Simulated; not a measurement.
# Geometry relaxation of AlP (part 2 of 2)

AlP (slab, 12 atoms in the cell); DFT PBEsol, scalar-relativistic, plane waves, PAW, no spin polarisation; cutoff 420 eV, 7×4×1 k-mesh, Gaussian smearing of 0.05 eV. The structure derives from a Materials Project entry. The input holds or restrains some coordinates. It belongs to a series of runs on one base structure; here: clean slab, lower half held.

Geometry of the input (Å; fractional positions):
```
3.8617  0.0000  0.0000
0.0000  6.3396  0.0000
0.0000  0.0000  24.8034
Al 0.0000  0.9999  0.3427
P  0.0000  0.6251  0.3427
Al 0.5000  0.4999  0.3876
P  0.5000  0.1251  0.3876
Al 0.5000  0.9999  0.4775
P  0.5000  0.6251  0.4775
Al 0.0000  0.4999  0.5225
P  0.0000  0.1251  0.5225
Al 0.0000  0.9999  0.6124
P  0.0000  0.6251  0.6124
Al 0.5000  0.4999  0.6573
P  0.5000  0.1251  0.6573
```

**What the program printed, continued**
```
SCF iter   1: F=—  HF=-7591.011742 eV  |F-HF|=—  |Δ(HF+E_count)|=         —  Δρ=1.15e-4  dr2=1.03e-4  ethr=2.55e-6  p=-0.072 e·Å  D=-2.16e-2 V/Å  ΔV_dip=0.54 eV  dr2_dipole=1.95e-6  V_vac-E_F(+/−)=5.01/4.47 eV  ⟨swp⟩=2.0  Hψ=981  notcnv=0  defer=74
efield: sawtooth ramp at fractional position 0.9800 (handed on by an earlier solve), width 0.0400; the density the first Hamiltonian is built on has a dipole p = -0.072 e·Å; the dipole correction subtracts the counter field D = -2.16e-2 V/Å, which shifts the + side's vacuum level by +0.54 eV against the − side's; the planar-averaged density in the ramp window peaks in size at 4.2e-8 e/Å³
preconditioner: auto → Resta (q_TF=auto, 1.787 Å⁻¹)  ε∞=2.7  [insulator: Δε(μ)=0.936 eV  Ē_g=7.913 eV  σ=0.050 eV  W_gap=1.00  n_scr=46 (ndim 8)  ℏωp=10.4 eV  f_vac=0.527  D(μ)=0.00/eV (n_scr^D=0)  ε∞_Penn≈2.7  vacuum switching on, ρ_ref=4.5e-3 e/Å³]
SCF iter   2: F=—  HF=-7591.011722 eV  |F-HF|=—  |Δ(HF+E_count)|=   1.94e-5  Δρ=6.16e-5  dr2=2.47e-5  ethr=2.14e-7  p=-0.072 e·Å  D=-2.14e-2 V/Å  ΔV_dip=0.53 eV  dr2_dipole=2.08e-6  V_vac-E_F(+/−)=5.00/4.47 eV  ⟨swp⟩=2.0  Hψ=673  notcnv=0  defer=74
SCF iter   3: F=—  HF=-7591.011632 eV  |F-HF|=—  |Δ(HF+E_count)|=   8.99e-5  Δρ=2.17e-5  dr2=1.96e-5  ethr=5.15e-8  p=-0.073 e·Å  D=-2.18e-2 V/Å  ΔV_dip=0.54 eV  dr2_dipole=9.02e-6  V_vac-E_F(+/−)=5.01/4.47 eV  ⟨swp⟩=2.0  Hψ=537  notcnv=0  defer=74
SCF iter   4: F=—  HF=-7591.011630 eV  |F-HF|=—  |Δ(HF+E_count)|=   2.10e-6  Δρ=8.47e-6  dr2=2.13e-6  ethr=4.08e-8  p=-0.072 e·Å  D=-2.15e-2 V/Å  ΔV_dip=0.53 eV  dr2_dipole=1.05e-6  V_vac-E_F(+/−)=5.01/4.47 eV  ⟨swp⟩=2.0  Hψ=460  notcnv=0  defer=74
SCF iter   5: F=-7591.011630 eV  HF=-7591.011630 eV  |F-HF|=6.83e-9  |Δ(HF+E_count)|=   2.17e-7  Δρ=2.50e-6  dr2=7.12e-8  ethr=2.08e-10  p=-0.072 e·Å  D=-2.16e-2 V/Å  ΔV_dip=0.54 eV  dr2_dipole=1.67e-8  V_vac-E_F(+/−)=5.01/4.47 eV  ⟨swp⟩=18.0  Hψ=4402  notcnv=0
SCF 6 converged in 5 iterations: F = -7591.011630 eV  dr2 = 7.12e-8
relax step   6: F+E_penalty+E_count = -7591.01163015 eV  Δ(F+E_penalty+E_count) = -2.340e-4 eV  max|allowed force component| = 1.004e-2 eV/Å  Δτ_max = 0.0073 Å  (5 SCF iters, accepted)
```

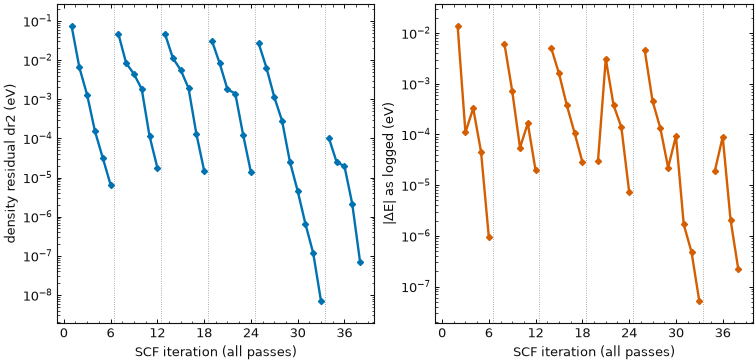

Figure 1. Convergence of the self-consistent field: density residual dr2 and size of the energy change against the SCF iteration. The dotted lines part the SCF passes of the relaxation: geometry steps, rejected trials and re-solves on a re-selected basis. The 6 passes take 5 to 9 iterations each, 38 in all.

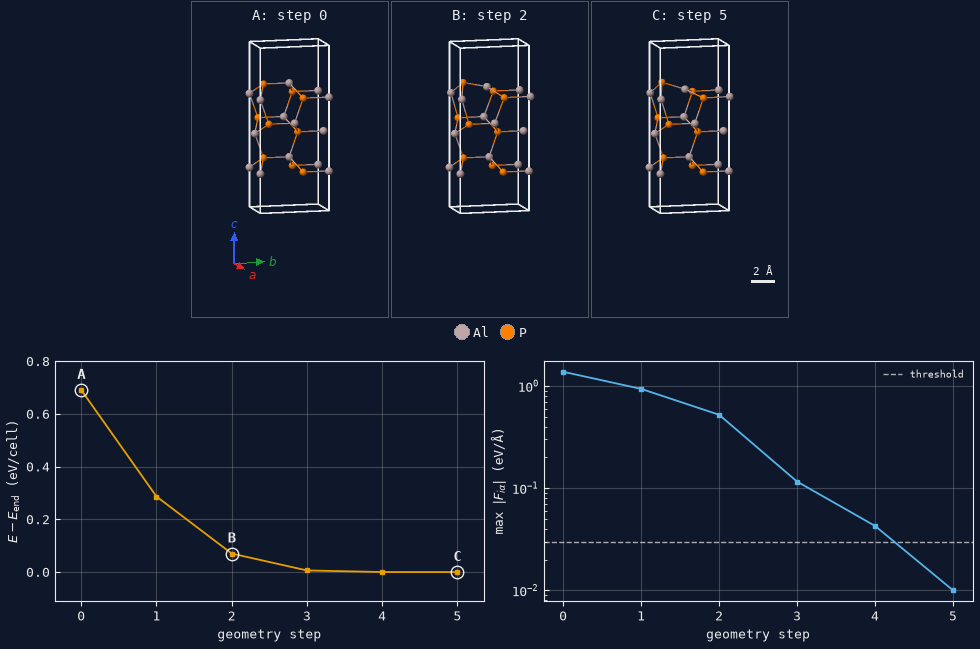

Figure 2. Frames of the restrained relaxation (ball-and-stick view of the cell of the calculation, with the vacuum cut short, seen slightly off an axis) above the curves, on which the letters mark them (the first geometry is step 0 here and step 1 in the log).

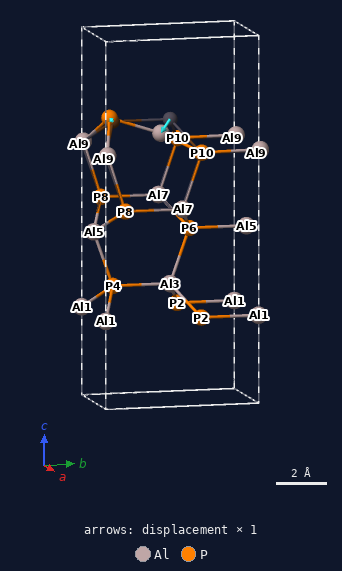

Figure 3. Start (faint) and end (solid) with the displacements as teal arrows, at true length (ball-and-stick view of the cell of the calculation, with the vacuum cut short, seen slightly off an axis). Al11 moves most: 0.67 Å. Largest moves by element: Al 0.67 Å, P 0.21 Å. The lattice vectors keep their values. Distances before and after: Al11–P12 2.376 → 2.253 Å, Al9–P10 2.376 → 2.427 Å, P8–Al9 2.367 → 2.408 Å, Al7–P10 2.367 → 2.402 Å. Among the angles that change: Al7–P10–Al11 109.4° → 92.8°, Al9–P12–Al11 109.6° → 94.0°, P10–Al11–P12 109.6° → 124.0°. After 5 geometry steps the energy has fallen by 0.691 eV per cell of the calculation. The largest force component left free by the constraints goes from 1.4 to 0.01 eV/Å. (Atoms are counted from 1 in the order of the input.)

```
SCF converged after 5 iterations
Free energy (F): -7591.011630 eV
Harris-Foulkes:  -7591.011630 eV  (|F-HF|=6.83e-9)
Internal energy: -7591.011630 eV  (E = F + TS)
E sigma→0 (E₀):  -7591.011630 eV
Fermi energy:    -0.532311 eV
Dipole field:    D = -0.021674 V/Å  (p = -0.072732 e·Å, saw-weighted, corrected)
Work function:   Φ+ = 5.0095 eV   Φ− = 4.4719 eV
Levels:          The Fermi level and band energies are counted from a zero that moves with the ramp; work functions are not
--- Per-component energies (eV) ---
  E_band       = -262.981538
  E_kinetic    = 553.499098
  E_local      = -13419.366080  (includes V_loc(G=0)·N_el)
  E_nonlocal   = 269.023025
  E_hartree    = 6467.766856
  E_xc         = -598.216011
  E_vxc        = -533.415364  (∫ρ·V_xc dr)
  E_paw        = -6053.954858  (= ΣΔE_a)
  E_vpaw       = -68.250386  (= ΣTr[D̂ρ^β])
  E_aug_tail   = 0.000004  (compensation charges beyond the density's cutoff)
  E_efield     = 0.000788  (sawtooth field / dipole correction)
  E_vefield    = -0.015590  (∫n·V_field dr)
  E_ewald      = 5189.844138
  E_core_change = 0.391411  (= ΣΔE_core)
  E_smearing   = -0.000000  (= −TS)
  E_closure    = 0.000000  (closes the sum)
  Σ components = -7591.011630   (vs F -7591.011630, Δ=0.00e0)
--- Forces (eV/Å), atoms counted from 1 ---
  atom   1  Al     0.00000000    -1.27394020     1.35615421
  atom   2  P      0.00000000     0.34396362    -0.27910342
  atom   3  Al     0.00000000     0.77928083    -0.55666126
  atom   4  P      0.00000000     0.42347394    -0.90939680
  atom   5  Al     0.00000000    -0.30951131     0.21606178
  atom   6  P      0.00000000     0.03306107     0.17500306
  atom   7  Al     0.00000000    -0.00190378    -0.01003945
  atom   8  P      0.00000000     0.00571972     0.00125063
  atom   9  Al     0.00000000    -0.00239469     0.00080987
  atom  10  P      0.00000000     0.00680660     0.00364195
  atom  11  Al     0.00000000    -0.00491959     0.00332187
  atom  12  P      0.00000000     0.00042282    -0.00086718
  max |Σ_I F_I| component: 1.75e-4 eV/Å
--- Band table (eV; the first three rows and the last of 12) ---
  k-point 0: bands = ["-12.5868", "-12.0210", "-11.3227", "-10.8679", "-10.3555", "-9.9899", "-6.7074", "-6.2790", "-6.0970", "-4.9611", "-4.7160", "-4.2186", "-3.2602", "-3.0966", "-2.8231", "-2.5712", "-2.3024", "-2.1244", "-1.8272", "-1.7724", "-1.5152", "-1.3764", "-1.0812", "-0.9990", "0.2454", "0.7491", "1.4204", "1.6091", "2.0315", "2.3854", "2.7737", "2.8890", "3.0886", "3.2623", "3.3631", "3.6053"]
  k-point 1: bands = ["-12.4234", "-11.9048", "-11.2580", "-11.1959", "-10.5830", "-10.1720", "-6.3557", "-5.9927", "-5.7727", "-5.2464", "-4.1904", "-3.9427", "-3.5508", "-3.1252", "-2.7364", "-2.6330", "-2.2958", "-2.2292", "-2.0547", "-1.9571", "-1.7072", "-1.5562", "-1.1871", "-1.1748", "0.2920", "0.8543", "1.1851", "1.5927", "1.7019", "2.2975", "2.5524", "2.8935", "3.0036", "3.1236", "3.5771", "3.6204"]
  k-point 2: bands = ["-12.0301", "-11.9595", "-11.4335", "-11.3134", "-10.7410", "-10.4061", "-6.2156", "-5.8821", "-5.0478", "-4.6439", "-4.3884", "-4.2637", "-3.0392", "-2.9539", "-2.8367", "-2.7511", "-2.7495", "-2.4984", "-2.2612", "-2.1825", "-1.7199", "-1.6902", "-1.3926", "-1.2418", "0.1032", "0.9365", "1.4799", "1.6172", "1.7915", "1.9884", "2.3385", "2.6053", "2.8460", "3.2743", "3.3144", "3.5825"]
  k-point 11: bands = ["-11.1139", "-11.0530", "-10.7857", "-10.7314", "-10.1494", "-9.7711", "-6.5719", "-6.4526", "-6.4151", "-6.3359", "-6.0822", "-5.8107", "-3.9803", "-3.6445", "-3.2711", "-2.9759", "-2.8720", "-2.8381", "-2.7519", "-2.6752", "-2.4251", "-2.3230", "-1.9579", "-1.1770", "-0.0628", "0.8182", "1.4169", "1.4832", "1.7900", "1.8791", "2.1607", "2.3056", "2.6783", "2.9378", "3.0409", "3.6222"]
--- Relaxed structure (6 steps of the walk, 6 accepted, 0 SCFs on fresh bases) ---
  F+E_penalty+E_count = -7591.01163015 eV   max|allowed force component| = 1.004e-2 eV/Å
  atoms:
    - { symbol: Al, position: [0.0, 0.9999131193999998, 0.3426947917] }
    - { symbol: P, position: [0.0, 0.6250868805999998, 0.3426947917] }
    - { symbol: Al, position: [0.5000000000000001, 0.49991311939999994, 0.3876391369] }
    - { symbol: P, position: [0.5000000000000001, 0.12508688059999998, 0.3876391369] }
    - { symbol: Al, position: [0.5000000000000001, 0.9999131193999998, 0.4775278274] }
    - { symbol: P, position: [0.5000000000000001, 0.6250868805999998, 0.4775278274] }
    - { symbol: Al, position: [0.0, 0.5027237985179605, 0.5217263182585319] }
    - { symbol: P, position: [0.0, 0.12635493671685522, 0.5217514872723052] }
    - { symbol: Al, position: [0.0, 1.0112482856889795, 0.6142714051282631] }
    - { symbol: P, position: [0.0, 0.6284097757065011, 0.6131011650814933] }
    - { symbol: Al, position: [0.5000000000000001, 0.4399136453655256, 0.6349849171972306] }
    - { symbol: P, position: [0.5000000000000001, 0.10255924393904912, 0.663592631238326] }
```

**Trajectory as extended XYZ (Å, eV, eV/Å), 6 frames, from step=1 to step=6**
```
12
Lattice="3.8617 0.0000 0.0000 0.0000 6.3396 0.0000 0.0000 0.0000 24.8034" Properties=species:S:1:pos:R:3:forces:R:3 step=1 energy=-7590.32066
Al    0.0000    6.3391    8.5000    0.0000  -1.2560   1.3792
P     0.0000    3.9628    8.5000    0.0000   0.3336  -0.2717
Al    1.9308    3.1693    9.6148    0.0000   0.7402  -0.5642
P     1.9308    0.7930    9.6148    0.0000   0.4223  -0.9293
Al    1.9308    6.3391   11.8443    0.0000  -0.2509   0.2906
P     1.9308    3.9628   11.8443    0.0000   0.0106   0.4136
Al    0.0000    3.1693   12.9591    0.0000  -0.2510  -0.2917
P     0.0000    0.7930   12.9591    0.0000   0.0106  -0.4120
Al    0.0000    6.3391   15.1886    0.0000   0.7406   0.5632
P     0.0000    3.9628   15.1886    0.0000   0.4221   0.9305
Al    1.9308    3.1693   16.3034    0.0000  -1.2560  -1.3790
P     1.9308    0.7930   16.3034    0.0000   0.3340   0.2723
12
Lattice="3.8617 0.0000 0.0000 0.0000 6.3396 0.0000 0.0000 0.0000 24.8034" Properties=species:S:1:pos:R:3:forces:R:3 step=2 energy=-7590.72482
Al    0.0000    6.3391    8.5000    0.0000  -1.2649   1.3730
P     0.0000    3.9628    8.5000    0.0000   0.3401  -0.2763
Al    1.9308    3.1693    9.6148    0.0000   0.7534  -0.5561
P     1.9308    0.7930    9.6148    0.0000   0.4235  -0.9293
Al    1.9308    6.3391   11.8443    0.0000  -0.2961   0.2398
P     1.9308    3.9628   11.8443    0.0000  -0.0043   0.4024
Al    0.0000    3.1658   12.9593    0.0000  -0.0293  -0.1789
P     0.0000    0.7943   12.9441    0.0000   0.0148  -0.1119
Al    0.0000    6.4174   15.2258    0.0000   0.4605   0.0960
P     0.0000    4.0287   15.2009    0.0000   0.1350   0.5472
Al    1.9308    3.0680   16.1370    0.0000  -0.7997  -0.9385
P     1.9308    0.7681   16.3658    0.0000   0.2680   0.3343
12
Lattice="3.8617 0.0000 0.0000 0.0000 6.3396 0.0000 0.0000 0.0000 24.8034" Properties=species:S:1:pos:R:3:forces:R:3 step=3 energy=-7590.94125
Al    0.0000    6.3391    8.5000    0.0000  -1.2725   1.3642
P     0.0000    3.9628    8.5000    0.0000   0.3446  -0.2794
Al    1.9308    3.1693    9.6148    0.0000   0.7679  -0.5517
P     1.9308    0.7930    9.6148    0.0000   0.4263  -0.9199
Al    1.9308    6.3391   11.8443    0.0000  -0.3079   0.2324
P     1.9308    3.9628   11.8443    0.0000   0.0343   0.3210
Al    0.0000    3.1806   12.9566    0.0000   0.1114   0.0584
P     0.0000    0.8069   12.9357    0.0000   0.0141  -0.0165
Al    0.0000    6.4809   15.2363    0.0000   0.1003   0.0599
P     0.0000    4.0604   15.2315    0.0000  -0.0212   0.0774
Al    1.9308    2.9608   15.9743    0.0000  -0.1199  -0.5238
P     1.9308    0.7533   16.4335    0.0000  -0.0766   0.1784
12
Lattice="3.8617 0.0000 0.0000 0.0000 6.3396 0.0000 0.0000 0.0000 24.8034" Properties=species:S:1:pos:R:3:forces:R:3 step=4 energy=-7591.00540
Al    0.0000    6.3391    8.5000    0.0000  -1.2728   1.3586
P     0.0000    3.9628    8.5000    0.0000   0.3431  -0.2771
Al    1.9308    3.1693    9.6148    0.0000   0.7746  -0.5567
P     1.9308    0.7930    9.6148    0.0000   0.4270  -0.9110
Al    1.9308    6.3391   11.8443    0.0000  -0.2747   0.2505
P     1.9308    3.9628   11.8443    0.0000   0.0806   0.2054
Al    0.0000    3.2007   12.9522    0.0000   0.0250  -0.0255
P     0.0000    0.8187   12.9365    0.0000  -0.0037  -0.0279
Al    0.0000    6.4786   15.2361    0.0000  -0.0217   0.0117
P     0.0000    4.0509   15.2074    0.0000  -0.0538   0.0322
Al    1.9308    2.8764   15.7987    0.0000  -0.1163  -0.0637
P     1.9308    0.7121   16.4591    0.0000   0.0933   0.0061
12
Lattice="3.8617 0.0000 0.0000 0.0000 6.3396 0.0000 0.0000 0.0000 24.8034" Properties=species:S:1:pos:R:3:forces:R:3 step=5 energy=-7591.01140
Al    0.0000    6.3391    8.5000    0.0000  -1.2738   1.3559
P     0.0000    3.9628    8.5000    0.0000   0.3439  -0.2794
Al    1.9308    3.1693    9.6148    0.0000   0.7804  -0.5585
P     1.9308    0.7930    9.6148    0.0000   0.4231  -0.9101
Al    1.9308    6.3391   11.8443    0.0000  -0.3103   0.2101
P     1.9308    3.9628   11.8443    0.0000   0.0448   0.1622
Al    0.0000    3.1877   12.9379    0.0000   0.0094   0.0264
P     0.0000    0.8041   12.9386    0.0000  -0.0127  -0.0087
Al    0.0000    6.4165   15.2314    0.0000  -0.0428   0.0240
P     0.0000    3.9839   15.2068    0.0000   0.0201  -0.0054
Al    1.9308    2.7889   15.7547    0.0000   0.0162  -0.0147
P     1.9308    0.6486   16.4584    0.0000   0.0017  -0.0018
12
Lattice="3.8617 0.0000 0.0000 0.0000 6.3396 0.0000 0.0000 0.0000 24.8034" Properties=species:S:1:pos:R:3:forces:R:3 step=6 energy=-7591.01163
Al    0.0000    6.3391    8.5000    0.0000  -1.2739   1.3562
P     0.0000    3.9628    8.5000    0.0000   0.3440  -0.2791
Al    1.9308    3.1693    9.6148    0.0000   0.7793  -0.5567
P     1.9308    0.7930    9.6148    0.0000   0.4235  -0.9094
Al    1.9308    6.3391   11.8443    0.0000  -0.3095   0.2161
P     1.9308    3.9628   11.8443    0.0000   0.0331   0.1750
Al    0.0000    3.1871   12.9406    0.0000  -0.0019  -0.0100
P     0.0000    0.8010   12.9412    0.0000   0.0057   0.0013
Al    0.0000    6.4109   15.2360    0.0000  -0.0024   0.0008
P     0.0000    3.9839   15.2070    0.0000   0.0068   0.0036
Al    1.9308    2.7889   15.7498    0.0000  -0.0049   0.0033
P     1.9308    0.6502   16.4594    0.0000   0.0004  -0.0009
```

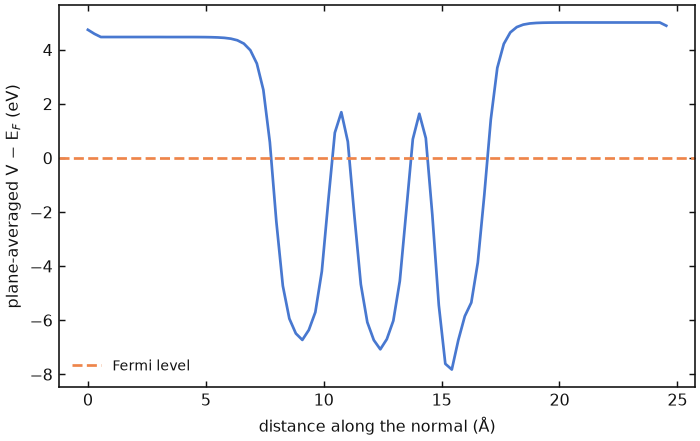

Figure 4. Plane average of the electrostatic potential energy of an electron across the cell, from the Fermi level. The vacuum level lies 5.01 eV above the Fermi level on the upper side and 4.47 eV on the lower.

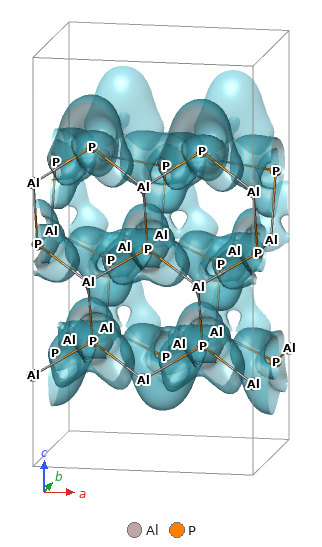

Figure 5. Isosurface of the electron localisation function at 0.75 (cyan), seen slightly off an axis. Only the valence region is drawn (cores and ρ < 0.01 e/Å³ removed). Sticks mark near contacts. Values along some short contacts: Al–P (2.33 Å): the ELF peaks at about 0.95 between the atoms (a shared electron pair). The fields are those of the smooth PAW valence density.

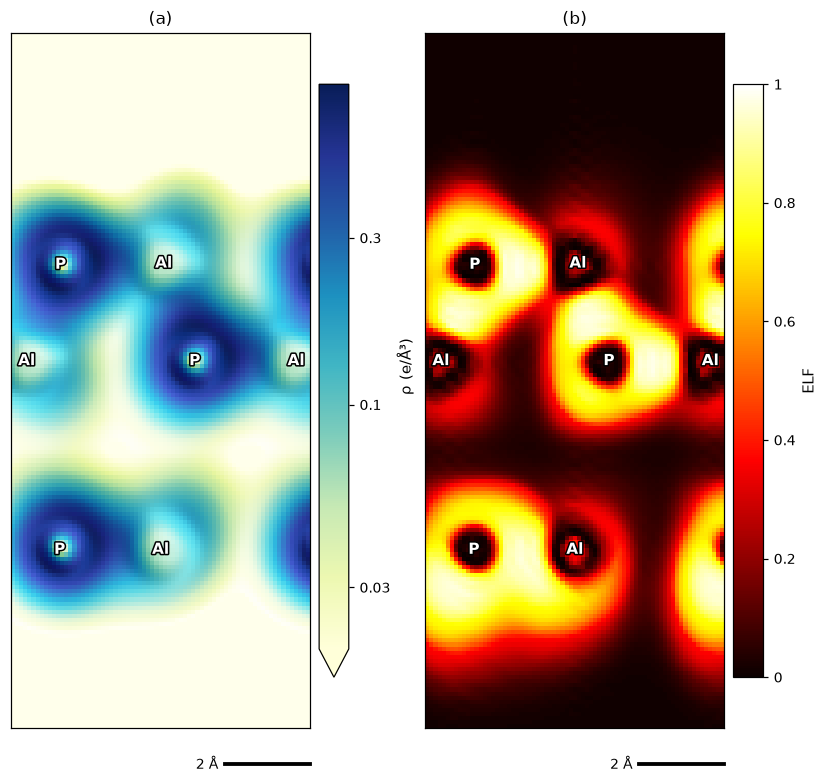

Figure 6. (a) valence charge density (pseudo); (b) ELF on the (100) plane of the calculation cell, a cut from vacuum to vacuum. Al–P (2.38 Å): the density is about 0.5 e/Å³ at the midpoint; the ELF peaks at about 0.90 between the atoms (localised, shared-pair bonding). The density dies away to nearly zero in the vacuum.

Cost: a run of the PBEsol relaxation behind this (12 atoms in its input) took 2.4 min of wall time on 2 threads of Intel Xeon at 2.5 GHz (Skylake/Cascade Lake), with a peak memory of 0.84 GiB. Command: `dft run input.yaml --threads 2 --pin off --max-ram 5120MiB --backend cpu --events-out ev --progress --plain --runs-dir out`. The host was shared, so the time is rough. The program was a development build.
